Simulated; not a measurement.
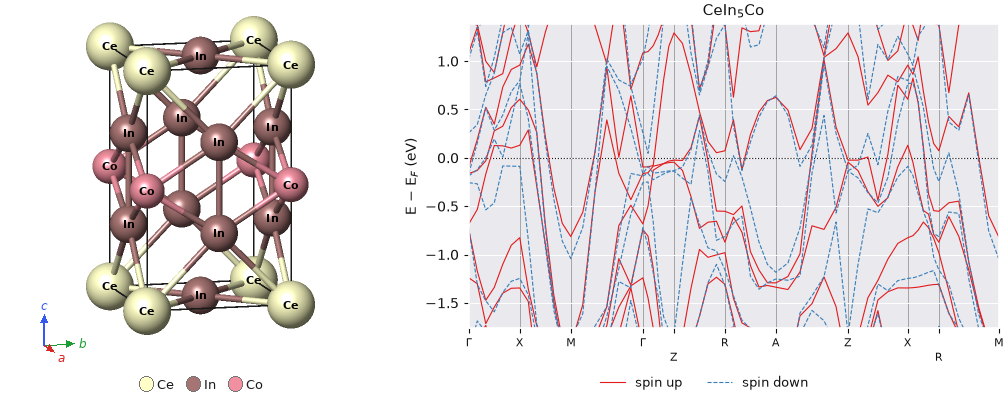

Band structure, beside the structure. Energies are counted from the Fermi level. The path runs straight from each named point to the next. The path has few k points, so lines between them are rough.

Structure: CeIn₅Co, space group P4/mmm, 7 atoms in the cell, a database entry, rescaled.

Level of theory: DFT with r2SCAN, PAW plane waves, Ueff = 4.23 eV on Ce f; Ueff = 3.86 eV on Co d, spin-polarised, 5×5×3 k mesh.

### Does this material conduct, going by its bands?

A metal: bands cross the Fermi level along this path.

### Which levels at R lie nearest to the Fermi level?

At R the nearest levels lie 0.24 eV below and 0.07 eV above the Fermi level.

The run may have settled in a state above the lowest, so this need not be the ground state.

The run behind this (7 atoms in its input) needed 19 min (wall time) on one thread (processor not recorded). The program was a development build.
